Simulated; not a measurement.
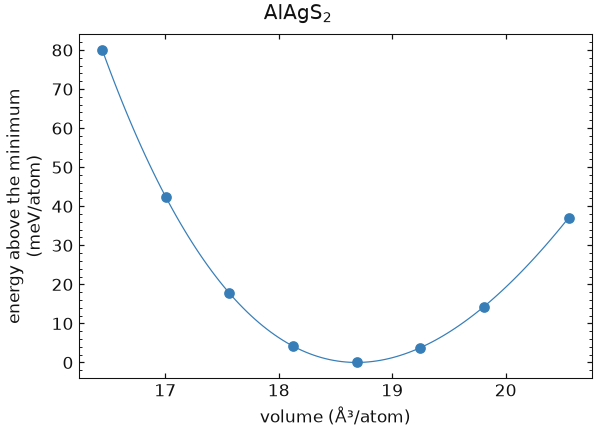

The plot gives the computed energy above the minimum against volume for AlAgS₂, space group P3m1 (No. 156).

The given structure:
```xyz
4
Lattice="3.5420 0.0000 0.0000 -1.7710 3.0675 0.0000 0.0000 0.0000 6.8795" Properties=species:S:1:pos:R:3 pbc="T T T"
Al    0.0000    0.0000    0.0572
Ag    0.0000    2.0450    3.7378
S     0.0000    2.0450    1.3023
S     1.7710    1.0225    5.5317
```

Computed with an electronic-structure code: third-order Birch-Murnaghan fit to density functional energies at scaled volumes of the given relaxed cell, shape and atoms relaxed at each volume (as far as symmetry leaves them free); energies count from the fitted minimum; plane waves with PAW datasets, Γ-centred k mesh. Level: PBE, no spin polarisation.

- wave cutoff: 420 eV
- k mesh: 9×9×4
- occupations: Gaussian
- smearing width: 0.02 eV

From this curve and the settings, what does the calculation give for the pressure and gap on the k mesh at the same points?

The pressure falls from 12.85 GPa at volume 16.444 Å³/atom to −5.81 GPa at 20.555 Å³/atom, and changes sign near 18.68 Å³/atom. The gap on the k mesh stays open and runs from 1.925 eV at volume 16.444 Å³/atom to 1.418 eV at 20.555 Å³/atom, with its largest value, 1.961 eV, at 17.005 Å³/atom.

| volume (Å³/atom) | pressure (GPa) | gap on the k mesh (eV) |
| --- | --- | --- |
| 16.444 | 12.85 | 1.925 |
| 17.005 | 8.81 | 1.961 |
| 17.565 | 5.38 | 1.905 |
| 18.126 | 2.46 | 1.823 |
| 18.687 | −0.01 | 1.735 |
| 19.247 | −2.10 | 1.645 |
| 19.808 | −3.87 | 1.552 |
| 20.555 | −5.81 | 1.418 |

Caveats: odd k mesh can miss points on the zone edge.

Wall times with 4 atoms in the input, where recorded: PBE fixed-volume relaxation (7 runs), 26 to 36 s each; PBE cell relaxation, 35 s. They ran on one thread of Arm Neoverse V1. Launch command: `dft run input.yaml --threads 1 --pin off --max-ram 2560MiB --backend cpu --events-out ev --progress --plain --runs-dir out`. This isn't a like-for-like benchmark. The hosts were shared, and the program was a development build.
